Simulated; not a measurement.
Mn3ZnN

```
Mn Zn N
1.0
     3.90200    0.00000    0.00000
     0.00000    3.90200    0.00000
     0.00000    0.00000    3.90200
Mn Zn N
3 1 1
Cartesian
  0.0000 1.9510 1.9510
  1.9510 0.0000 1.9510
  1.9510 1.9510 0.0000
  0.0000 0.0000 0.0000
  1.9510 1.9510 1.9510
```

Space group Pm-3m; computed pressure about −16 GPa in this cell; the SCF solution may not be the lowest one; the program warned that another magnetic order may lie lower; spin-polarised.

These are results of an electronic-structure code, DFT PBEsol, scalar-relativistic, plane waves, PAW, not measurements.

In a PAW calculation such maps are meaningful between the atoms, not at the nuclei.

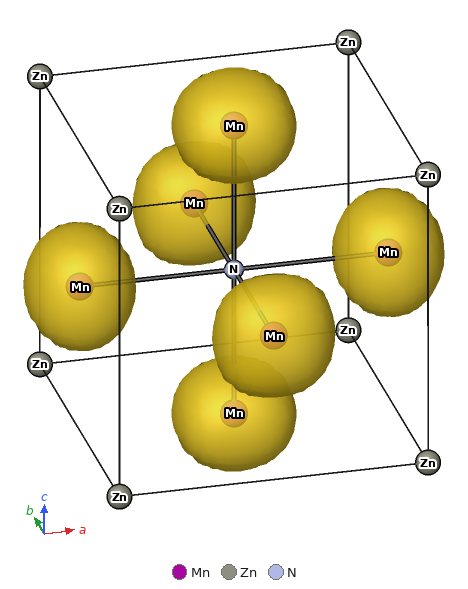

Figure 1. Isosurfaces of the spin density at +0.3 (yellow) and −0.3 e/Å³ (cyan), seen at an oblique angle. Sticks mark near contacts.

**Which atoms carry the moments, and with what signs?**

The spin density sits on Mn: +2.0 μB (×3) in one cell of 5 atoms, with smaller moments on other sites: Zn (up to −0.09 μB) and N (up to −0.12 μB): parallel moments (a ferromagnetic arrangement) in this solution. The cell of the calculation (5 atoms) carries 6.8 μB of net spin moment. Only one sign reaches the isovalue.

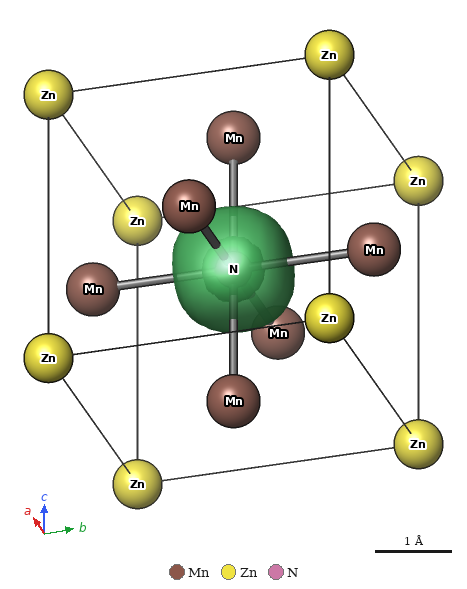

Figure 2. Isosurface of the electron localisation function at 0.65 (green), seen at an oblique angle. Only the valence region is drawn (cores and ρ < 0.01 e/Å³ removed). Sticks mark near contacts.

**Where are the electrons localised?**

The surface consists of one region wrapped around N (its valence shell), counted in one cell of 5 atoms. Regions shared between cells count once. Along the contacts the grid gives the following. Mn–N (1.95 Å): the ELF peaks at about 0.80 in the valence shell of N, 0.6 Å from its nucleus, and is about 0.25 at the midpoint (no localised pair shows between them). Mn–Zn (2.76 Å): the ELF is about 0.30 at the midpoint (no localised pair shows between them).

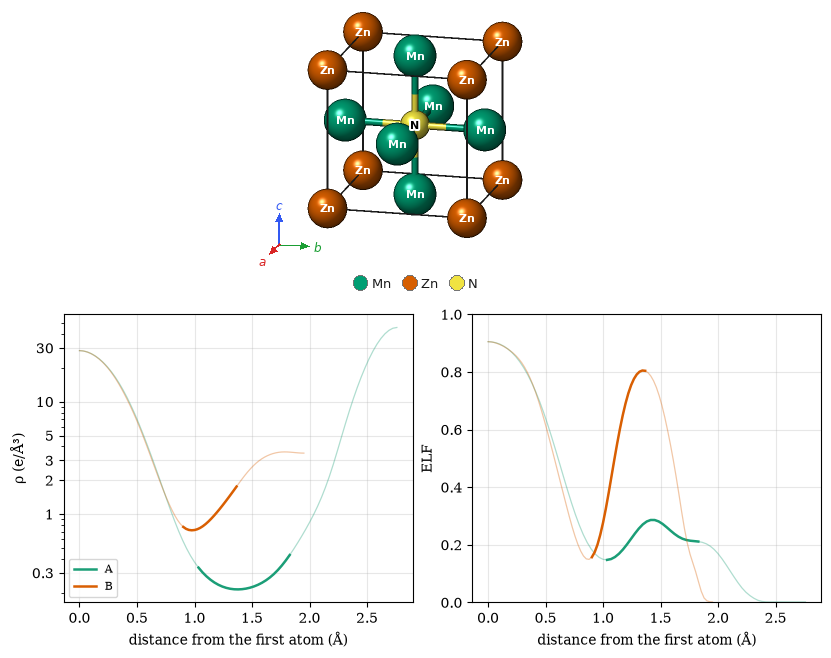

Figure 3. Valence electron density and ELF along straight lines between neighbouring atoms. Thin, pale parts lie inside the atomic spheres. The structure is drawn too.

**Which curve belongs to which contact (Mn–N and Mn–Zn)? The first atom named is at distance zero.**

Curve A: Mn–Zn (2.76 Å): the density is about 0.21 e/Å³ at the midpoint; the ELF is about 0.30 at the midpoint: no localised pair shows between them. Curve B: Mn–N (1.95 Å): ρ at the midpoint is about 0.72 e/Å³; the ELF peaks at about 0.80 in the valence shell of N, 0.6 Å from its nucleus, and is about 0.25 at the midpoint (no localised pair shows between them).

A run of the PBEsol single point behind this (5 atoms in its input) took 43 s of wall time on one thread of Arm Neoverse V1, with a peak memory of 0.53 GiB. Launch command: `dft run input.yaml --threads 1 --pin off --max-ram 2560MiB --backend cpu --events-out ev --progress --plain --runs-dir out`. The host was shared, so the time is rough. The program was a development build.
